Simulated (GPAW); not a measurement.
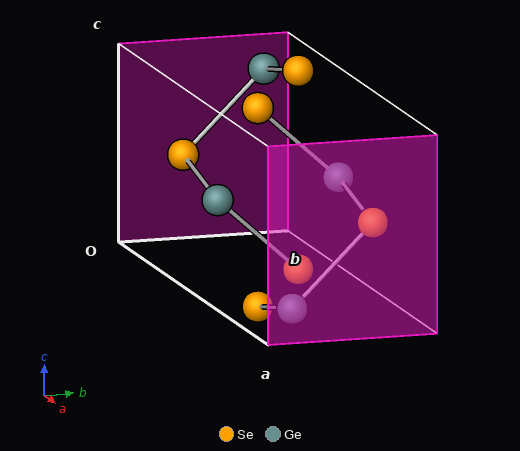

Every member of one family of equally spaced planes, hx + ky + lz = a whole number, that cuts the unit cell is shaded (one member passes through the origin O). Crystal: GeSe, an entry of the Crystallography Open Database, as set up for an electronic-structure calculation. Symmetry computed with spglib at a tolerance of 0.002 Å; standard conventional cell.

a = 10.790 Å, b = 3.820 Å, c = 4.380 Å, α = 90.00°, β = 90.00°, γ = 90.00°.

**Which (hkl) family is drawn?**

(1 0 0); the opposite sign names the same planes. The member next to the origin meets the axes a at 1, b never, c never.

**What is the spacing?**

d = 10.790 Å.

**Which atoms of the cell lie in these planes (within 0.03 Å)?**

No atom.

Time and hardware: the PBE single point behind this (8 atoms in its input) took 3.3 min on one thread of Intel Xeon Platinum 8488C (Sapphire Rapids). The host was shared with other jobs.
